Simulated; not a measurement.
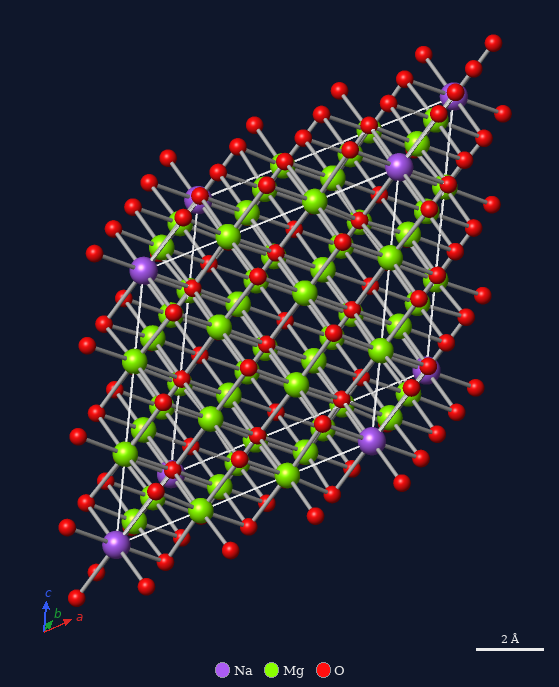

Shown here is a ball-and-stick view of the crystal, taken slightly off an axis. Atoms at the boundary of the simulation cell (the box) are drawn once for each face, edge or corner they touch. A few atoms beyond the faces are included.

Cell constants: a = 8.56 Å, b = 8.56 Å, c = 8.56 Å, α = 60.00°, β = 60.00°, γ = 60.00°.

Bonds are drawn for Mg–O up to 2.54 Å, Na–O up to 3.02 Å (cut-off distances).

The composition is NaMg26O27.

State the lattice type.

Face-centred cubic.

How many neighbours does Mg have, and of what kind?

Six O in an octahedral arrangement at about 1.9 to 2.0 Å.

To which atoms is each Na bonded?

Each Na has six O in an octahedral arrangement at about 2.1 Å.

How do the bonded atoms link up through the crystal?

The bonds build a three-dimensional framework.

The cell started as a structure as deposited in the Crystallography Open Database, repeated into a supercell with a point defect put in. The atoms were relaxed in a fixed cell with the program, DFT, PBE, plane-wave PAW, scalar-relativistic, frozen cores.

At this level of theory the cell isn't at rest (compressed, at 31 GPa), so its distances can differ from those at equilibrium, the more so the softer the solid.

The run behind this (54 atoms in its input) took 24 s (wall time) on 4 threads of Intel Xeon Platinum 8375C (Ice Lake), with a peak memory of 2.7 GiB. The command was `dft run input.yaml --threads 4 --pin off --max-ram 8192MiB --backend cpu --events-out ev --progress --plain --runs-dir out`. The host was shared, and the program was a development build.
